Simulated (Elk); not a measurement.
**HgTe: 7 runs along one coordinate**

System: HgTe (F-43m, 2 atoms in the cell).
Method: Kohn-Sham DFT of a periodic cell, LDA, APW+lo converged, no spin polarisation (Elk 11.2.3 (patched build)).

The 7 runs differ only in the geometry, by an even scaling of the cell at fixed fractional positions. The structure derives from an entry of the Crystallography Open Database.

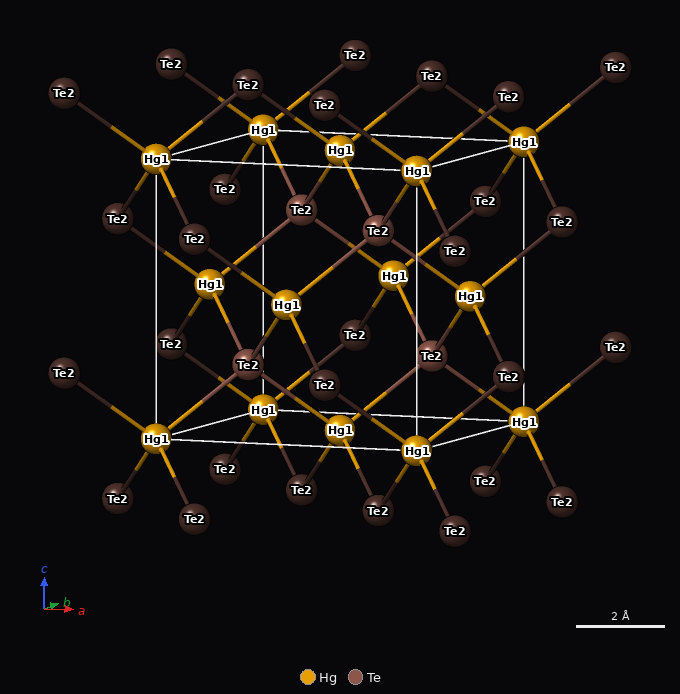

Figure 1. The structure of run 4 (ball-and-stick view of the cell 4 times as large as that of the calculation, set on its symmetry axes, seen slightly off an axis; neighbours outside the cell are drawn fainter; atoms are numbered from 1 in the order of the input). An atom can appear more than once, as a periodic image.

### Input (elk.in) of run 4
```
tasks
  0

xctype
  3

rgkmax
  10.0

gmaxvr
  20.0

lmaxapw
  10

lmaxo
  8

nrmtscf
  1.5

nxlo
  2

lorbcnd
  .true.

nempty
  8

epspot
  1e-06

epsengy
  1e-05

maxscl
  120

stype
  3

swidth
  0.001837466

tforce
  .true.

sppath
  './'

avec
  0.00000000000 6.07452462761 6.07452462761
  6.07452462761 0.00000000000 6.07452462761
  6.07452462761 6.07452462761 0.00000000000

atoms
  2
  'Hg.in'
  1
  0.0000000000 0.0000000000 0.0000000000   0.000 0.000 0.000
  'Te.in'
  1
  0.7500000000 0.7500000000 0.7500000000   0.000 0.000 0.000

ngridk
  7 7 7
```

### Species file Hg.in of run 4
```
 'Hg'                                       : spsymb
 'mercury'                                  : spname
  -80.0000                                  : spzn
   365653.2015                              : spmass
  0.223607E-06    2.5600    36.5968    700    : rminsp, rmt, rmaxsp, nrmt
  22                                        : nstsp
   1   0   1   2.00000  T                   : nsp, lsp, ksp, occsp, spcore
   2   0   1   2.00000  T
   2   1   1   2.00000  T
   2   1   2   4.00000  T
   3   0   1   2.00000  T
   3   1   1   2.00000  T
   3   1   2   4.00000  T
   3   2   2   4.00000  T
   3   2   3   6.00000  T
   4   0   1   2.00000  T
   4   1   1   2.00000  T
   4   1   2   4.00000  T
   4   2   2   4.00000  T
   4   2   3   6.00000  T
   4   3   3   6.00000  T
   4   3   4   8.00000  T
   5   0   1   2.00000  T
   5   1   1   2.00000  F
   5   1   2   4.00000  F
   5   2   2   4.00000  F
   5   2   3   6.00000  F
   6   0   1   2.00000  F
   1                                        : apword
    0.1500   0  F                           : apwe0, apwdm, apwve
   0                                        : nlx
   5                                        : nlorb
   0   2                                    : lorbl, lorbord
    0.1500   0  F                           : lorbe0, lorbdm, lorbve
    0.1500   1  F
   1   2                                    : lorbl, lorbord
    0.1500   0  F                           : lorbe0, lorbdm, lorbve
    0.1500   1  F
   2   2                                    : lorbl, lorbord
    0.1500   0  F                           : lorbe0, lorbdm, lorbve
    0.1500   1  F
   1   2                                    : lorbl, lorbord
    0.1500   0  F                           : lorbe0, lorbdm, lorbve
   -2.2710   0  T
   2   2                                    : lorbl, lorbord
    0.1500   0  F                           : lorbe0, lorbdm, lorbve
   -0.3442   0  T
```

### Species file Te.in of run 4
```
 'Te'                                       : spsymb
 'tellurium'                                : spname
  -52.0000                                  : spzn
   232600.5708                              : spmass
  0.277350E-06    2.3700    40.9670    600    : rminsp, rmt, rmaxsp, nrmt
  17                                        : nstsp
   1   0   1   2.00000  T                   : nsp, lsp, ksp, occsp, spcore
   2   0   1   2.00000  T
   2   1   1   2.00000  T
   2   1   2   4.00000  T
   3   0   1   2.00000  T
   3   1   1   2.00000  T
   3   1   2   4.00000  T
   3   2   2   4.00000  T
   3   2   3   6.00000  T
   4   0   1   2.00000  T
   4   1   1   2.00000  T
   4   1   2   4.00000  T
   4   2   2   4.00000  F
   4   2   3   6.00000  F
   5   0   1   2.00000  F
   5   1   1   2.00000  F
   5   1   2   2.00000  F
   1                                        : apword
    0.1500   0  F                           : apwe0, apwdm, apwve
   0                                        : nlx
   5                                        : nlorb
   0   2                                    : lorbl, lorbord
    0.1500   0  F                           : lorbe0, lorbdm, lorbve
    0.1500   1  F
   1   2                                    : lorbl, lorbord
    0.1500   0  F                           : lorbe0, lorbdm, lorbve
    0.1500   1  F
   2   2                                    : lorbl, lorbord
    0.1500   0  F                           : lorbe0, lorbdm, lorbve
    0.1500   1  F
   2   2                                    : lorbl, lorbord
    0.1500   0  F                           : lorbe0, lorbdm, lorbve
   -1.5022   0  T
   0   2                                    : lorbl, lorbord
    0.1500   0  F                           : lorbe0, lorbdm, lorbve
   -0.5594   0  T
```

Command:
```bash
OMP_NUM_THREADS=2 elk
```

Lattice vectors (Å) and fractional positions of run 4:
```
   0.000000    3.214500    3.214500
   3.214500    0.000000    3.214500
   3.214500    3.214500    0.000000
Hg  0.000000  0.000000  0.000000
Te  0.750000  0.750000  0.750000
```

Run 5 has the same physical settings and fractional positions; its lattice vectors (Å) are:
```
   0.000000    3.235789    3.235789
   3.235789    0.000000    3.235789
   3.235789    3.235789    0.000000
```

### Results, with one run withheld

| run | volume per atom (Å³) | free energy per atom, from the lowest run given (meV) |
| --- | --- | --- |
| 1 | 31.223 | 23.07 |
| 2 | 31.887 | 10.46 |
| 3 | 32.551 | 2.94 |
| 4 | 33.215 | 0.00 |
| 5 | 33.880 | ? |
| 6 | 34.544 | 5.69 |
| 7 | 35.208 | 13.40 |

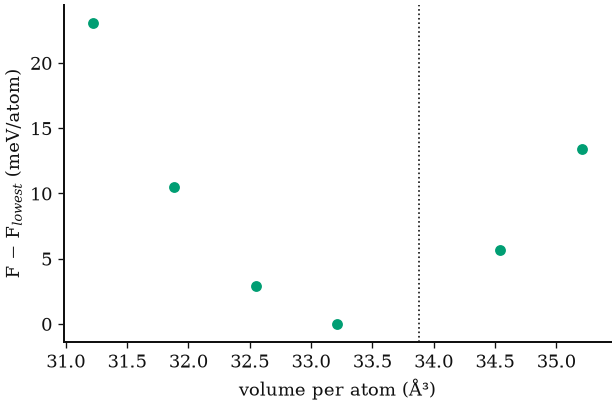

Figure 2. Free energy per atom of the runs given; the dotted line marks run 5.

What should run 5 give?

A cubic polynomial in V^(−2/3) (the Birch–Murnaghan form), fitted to the 6 runs given, misses them by at most 0.02 meV per atom. With x = V^(−2/3) − 0.09709 Å⁻², it reads F = 0.32977 + 1413.4 x + 1.2022e+06 x² + 7.837e+06 x³ (meV per atom). At run 5 it gives 1.07 meV per atom, and the run itself gives 1.01. The fit has its minimum at 33.359 Å³ per atom, where V d²F/dV² gives 47.2 GPa: the bulk modulus at this level, since symmetry fixes the shape and the positions.

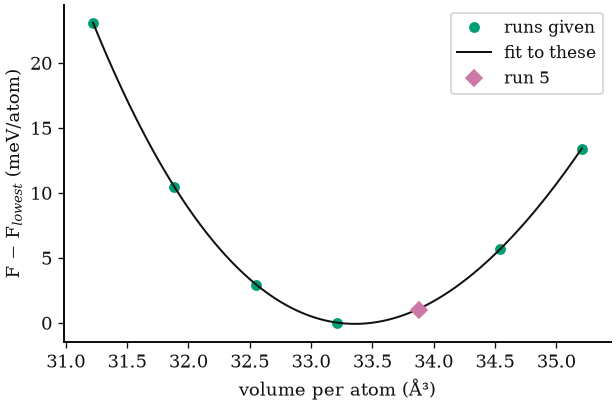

Figure 3. The fit and the withheld run.

### End of the output (run 5)
```
[...]
 core                        :    98.00000000
 valence                     :    34.00000000
 interstitial                :    4.316818319
 muffin-tins (core leakage)
  species : 1 (Hg)
   atom 1                    :    78.41603463     (  0.2743259007E-03)
  species : 2 (Te)
   atom 1                    :    49.26714705     (  0.1467623847E-02)
 total in muffin-tins        :    127.6831817
 total calculated charge     :    131.9983301
 total charge                :    132.0000000
 error                       :   0.1669938044E-02

┌──────────────────────────────┐
│ Self-consistent loop stopped │
└──────────────────────────────┘

Warning : core states of species 1 leak from the muffin-tin :   0.2743259007E-03

Warning : core states of species 2 leak from the muffin-tin :   0.1467623847E-02

Wrote STATE.OUT

Forces :
 species :    1 (Hg)
  atom :    1
   Hellmann-Feynman          :    -0.00000000    0.00000000    0.00000000
   IBS                       :     0.00000000   -0.00000000   -0.00000000
   total force               :    -0.00000000    0.00000000   -0.00000000
   total magnitude           :     0.00000000
 species :    2 (Te)
  atom :    1
   Hellmann-Feynman          :     0.00000000   -0.00000000   -0.00000000
   IBS                       :    -0.00000000    0.00000000    0.00000000
   total force               :     0.00000000   -0.00000000    0.00000000
   total magnitude           :     0.00000000
```

Warnings of the run: core states of species 1 leak from the muffin-tin; core states of species 2 leak from the muffin-tin. Spin–orbit coupling is left out, which matters for Hg.

Run times: 7 timed runs behind this (LDA equation of state; inputs of 2 atoms) took 2 to 2.4 min of wall time each (median 2.2 min), on 2 threads of Arm Neoverse V1. The hosts were shared with other jobs.
